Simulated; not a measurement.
Given this structure:

```
CELL_PARAMETERS angstrom
4.10795 0.00000 0.00000
0.00000 4.10795 0.00000
0.00000 0.00000 3.98830
ATOMIC_POSITIONS crystal
K 0.50000 0.50000 0.50000
Ta 0.00000 0.00000 0.00000
O 0.50000 0.00000 0.00000
O 0.00000 0.50000 0.00000
O 0.00000 0.00000 0.50000
```

Question: What does this file describe?

Answer: Formula: KTaO$_{3}$. Space group P4/mmm (No. 123), lattice primitive tetragonal. Atoms per cell: 5 (1 K, 1 Ta, 3 O). The polyhedra are TaO6 octahedra; they share corners. K sits among twelve O in a cuboctahedral arrangement at 2.86 to 2.90 Å. The Ta atoms are each bonded to six O in an octahedral arrangement at 1.99 to 2.05 Å. Each O atom is coordinated by four K and two Ta in a distorted octahedral arrangement (2.86 to 2.90 Å to K, 1.99 to 2.05 Å to Ta). The bonds build a three-dimensional framework.

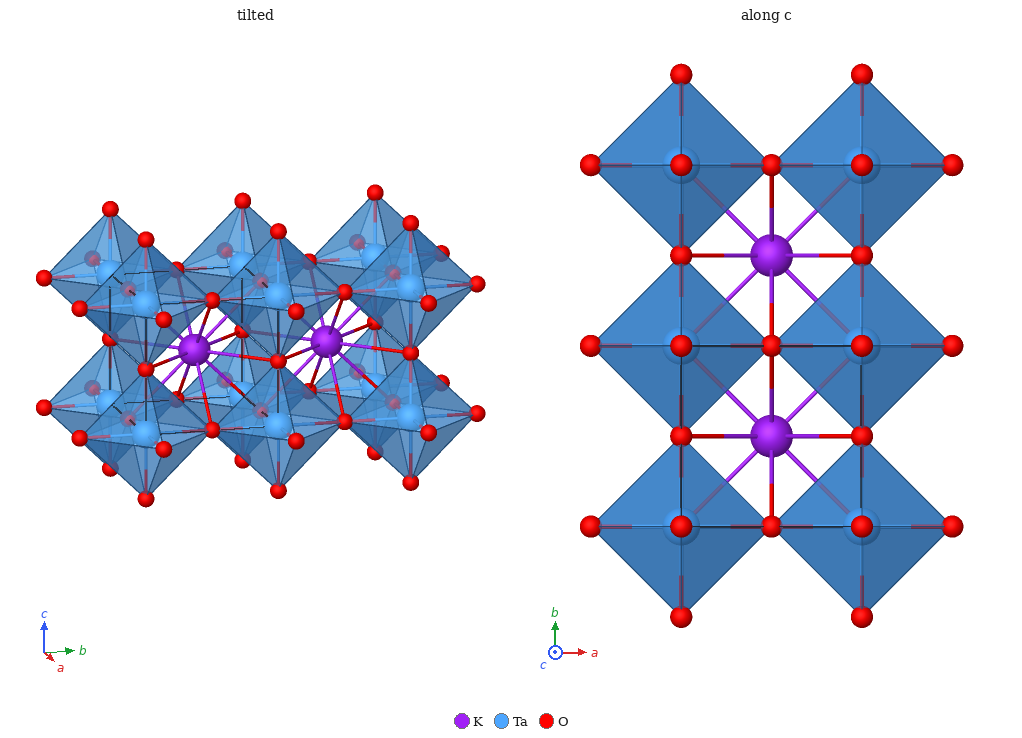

An orthographic polyhedral view of the structure, slightly off an axis and along the c axis. Solid lines give the conventional unit cell, repeated here 1×2×1 times. Some neighbours outside the box are added.

The starting point was a measured structure from the Crystallography Open Database. The cell was then strained or its atoms displaced on purpose. An electronic-structure calculation with the program was run on it.

At this level of theory the cell isn't at rest (stretched, at -15 GPa), so its distances can differ from those at equilibrium, the more so the softer the solid.

Run time: the run behind this (5 atoms in its input) took 13 s (wall time) on 2 threads of Intel Xeon Platinum 8488C (Sapphire Rapids), with a peak memory of 0.81 GiB. The command was `dft run input.yaml --threads 2 --pin off --max-ram 8192MiB --backend cpu --events-out ev --progress --plain --runs-dir out`. The host was shared, so the time is rough. The program was a development build.
